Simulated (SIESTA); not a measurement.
System: Ni (space group P6_3/mmc).

Method: DFT in numerical atomic orbitals with pseudopotentials, collinear spins; energies at scaled volumes of the given cell, shape and fractions fixed, counted from the fit's minimum, third-order Birch-Murnaghan fit (SIESTA 5.4.2). All runs: collinear spin.

k mesh 9×9×5; occupations Fermi–Dirac; smearing width 0.05 eV; potentials PseudoDojo 0.4 standard, converted to PSML, two zetas on semicore shells.

What does the calculation give for the pressure against volume, with one curve for each functional? The cases: PBEsol; LDA.

The fitted equilibrium volumes, smallest first, are LDA 10.053, PBEsol 10.381 Å³/atom. The fitted bulk moduli, smallest first, are PBEsol 237.7, LDA 265.4 GPa. For PBEsol, the pressure falls from 11.58 GPa at volume 9.93 Å³/atom to −15.25 GPa at 11.20 Å³/atom, and changes sign near 10.39 Å³/atom. For LDA, the pressure falls from 3.21 GPa at volume 9.93 Å³/atom to −22.24 GPa at 11.20 Å³/atom, and changes sign near 10.06 Å³/atom.

PBEsol:
```
volume (Å³/atom)  pressure (GPa)
            9.93           11.58
           10.15            5.69
           10.36            0.66
           10.57           -4.15
           10.78           -8.24
           10.99          -12.05
           11.20          -15.25
```

LDA:
```
volume (Å³/atom)  pressure (GPa)
            9.93            3.21
           10.15           -2.33
           10.36           -7.45
           10.57          -11.82
           10.78          -15.60
           10.99          -19.31
           11.20          -22.24
```

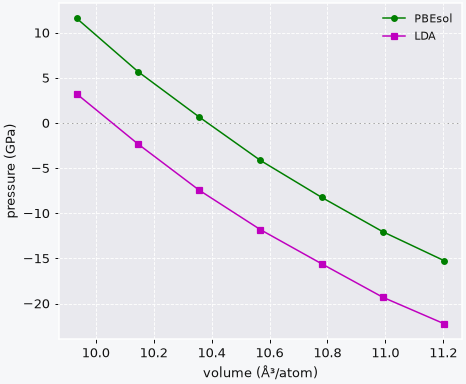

Caveats: mulliken charges mean little with such far-reaching orbitals; short basis over semicore shells; the atomic fractions, and in a volume scan the shape, are frozen while scaling, which makes layered, chain and framework solids too stiff.

Wall-clock times with 2 atoms in the input: LDA single point (7 runs), 63 to 72 s each; PBEsol single point (7 runs), 69 to 91 s each; LDA equation of state, 7.9 min; PBEsol equation of state, 8.9 min. They ran on one thread of Arm Neoverse V1. The times give a sense of scale, and aren't a controlled comparison. The hosts were shared with other jobs, which can slow a run.
